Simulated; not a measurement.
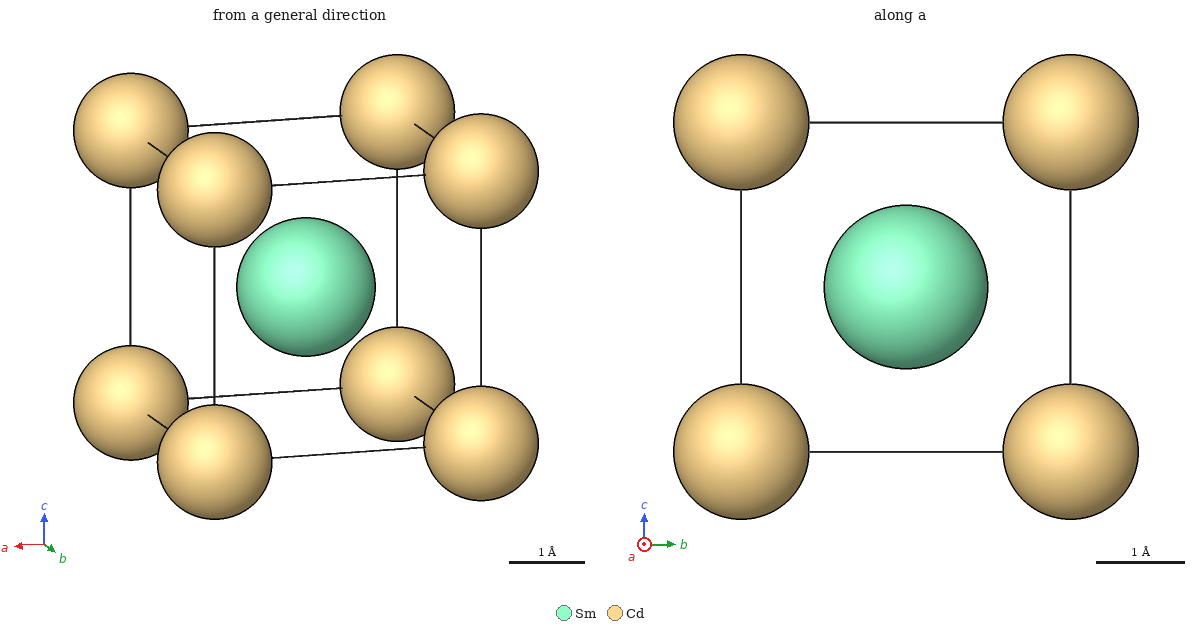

View from a general direction and along the a axis, drawn as a spheres-only model. Lines trace the edges of the conventional unit cell.

> What composition does the cell have?

SmCd. The cell holds 1 Sm, 1 Cd, counting shared atoms by their share.

> Lattice type?

Primitive cubic.

> What is the Hermann-Mauguin symbol of the space group?

Pm-3m (No. 221), with Sm on 1b and Cd on 1a.

> Which prototype does it follow?

Caesium chloride (CsCl, B2) type.

It goes back to a structure as deposited in the Crystallography Open Database. Earlier steps of the study may have refined or changed the cell and positions. It went into a calculation with the program.

Timing: the run behind this (2 atoms in its input) took 16 s on 3 threads of Arm Neoverse V2, with a peak memory of 0.53 GiB. The host was shared, so the time is rough. The program was a development build.
